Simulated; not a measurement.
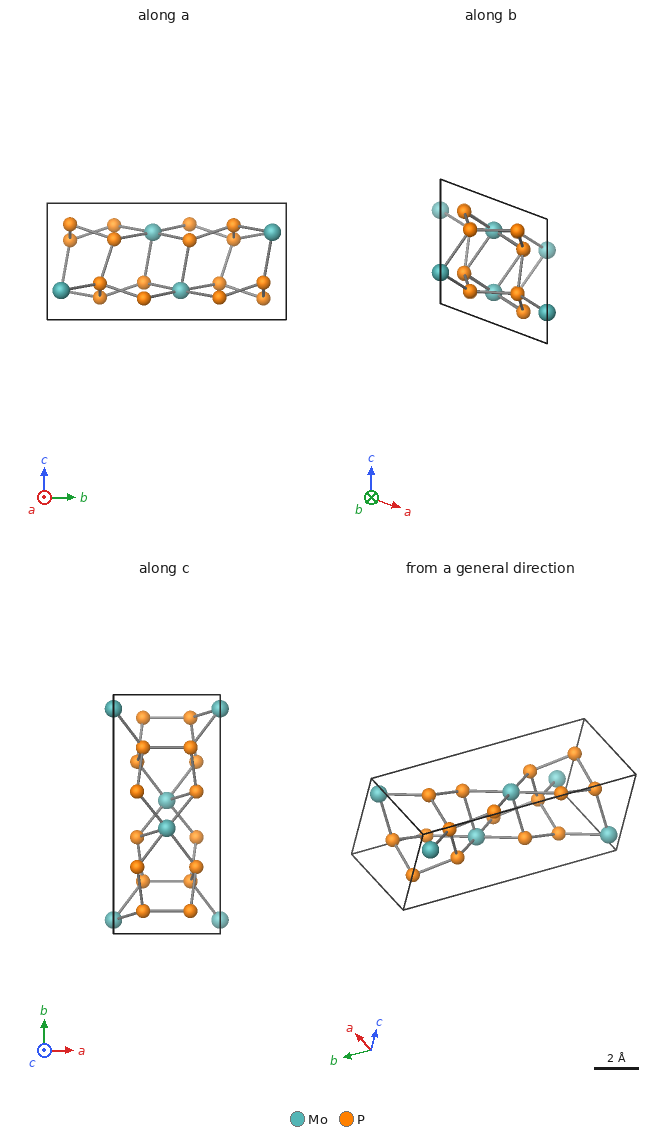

Figure: ball-and-stick view along the a axis, along the b axis, along the c axis and from a general direction. The conventional unit cell is drawn as a box.

Treated as bonds: Mo–P up to 3.02 Å, P–P up to 2.48 Å (cut-off distances).

Question: What composition does the cell have?

Answer: MoP₄. The cell holds 4 Mo, 16 P, counting shared atoms by their share.

Question: Give the crystal system and centring.

Answer: Base-centred monoclinic.

Question: What space-group symmetry does the structure have?

Answer: C2/c (No. 15), with Mo on 4e, P on 8f and P on 8f.

Question: How do the bonded atoms link up through the crystal?

Answer: The bonds build a three-dimensional framework.

Its origin is a structure as deposited in the Crystallography Open Database. The geometry comes from a coarse first relaxation with DFT PBEsol, scalar-relativistic, plane waves, PAW.

Cost: a run of the PBEsol cell relaxation behind this (10 atoms in its input) took 31 s (wall time) on 2 threads of Arm Neoverse V2, with a peak memory of 0.52 GiB. The host was shared with other jobs. The program was a development build.
